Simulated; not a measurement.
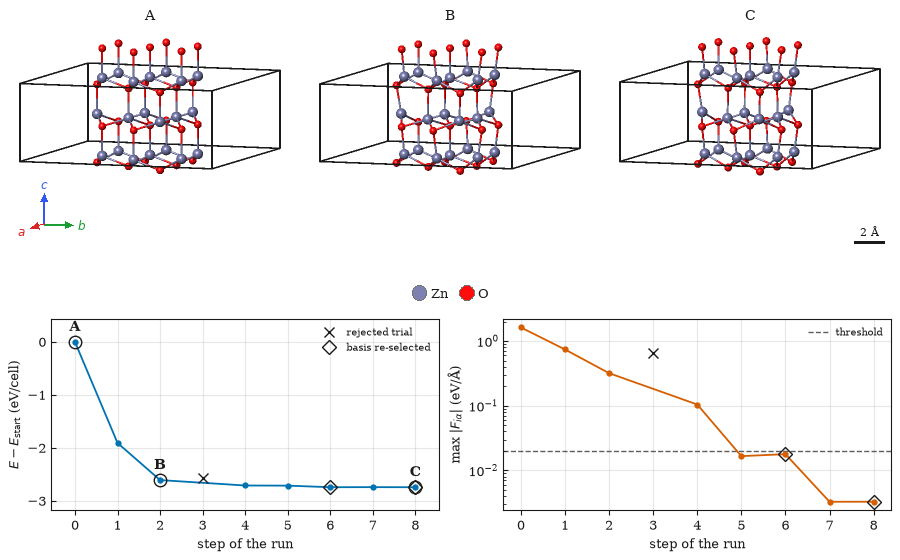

Frames of a relaxation of a wire of composition ZnO, marked on the history of the run. The picture is a ball-and-stick view of the cell of the calculation, with the vacuum cut short (origin shifted), seen slightly off an axis.

Case: wire along [0 0 1], 26 atoms a period.

Level of theory: DFT PBE, scalar-relativistic, plane waves, PAW. (plane-wave cutoff 420 eV; k-point mesh 1 × 1 × 6; occupations gaussian; smearing width 0.05 eV; collinear spin; cell relaxed at fixed a, b, alpha, beta, gamma; force threshold 0.02 eV/Å; at most 45 steps)

### What happens along the run?

The largest moves relative to the centre of the atoms, 0.38 Å, are those of Zn atoms. Largest moves by element: Zn 0.38 Å, O 0.10 Å. Along the periodic axis the drawn cell goes c 5.293 → 5.404 Å (+2.1 %). Near-neighbour distances that change, for instance: O–Zn 2.007 → 1.875 Å, O–Zn 1.999 → 2.098 Å, O–Zn 1.999 → 1.918 Å, O–Zn 1.999 → 2.057 Å. Among the angles between lasting bonds that change: Zn–O–Zn 110.3° → 93.0°, O–Zn–O 108.7° → 121.2°, Zn–O–Zn 110.3° → 99.0°. The energy falls by 2.741 eV per cell of the calculation in 5 accepted moves (8 points after the start). The largest force component goes from 1.6 to 0.0033 eV/Å. The line search rejected the trial step at point 3 of the run, counted from 0. At 2 points the geometry stayed and the basis and grid were re-selected for the new cell (energy shift of 29.6 meV per cell of the calculation at most each time). The program noted that the starting moments weren't kept. Energy changes below include the shifts from bases selected anew. From step 0 to 2: Zn atoms move most (0.30 Å), energy −2.606 eV per cell of the calculation. From step 2 to 8: O atoms move most (0.11 Å), energy −0.135 eV per cell of the calculation.

The PBE cell relaxation behind this (26 atoms in its input) took 5.7 min (wall time) on 4 threads of Intel Xeon 6975P-C (Granite Rapids), with a peak memory of 4.2 GiB. The command was `dft run input.yaml --threads 4 --pin off --max-ram 11264MiB --backend cpu --events-out ev --progress --plain --runs-dir out`. The host was shared, and the program was a development build.
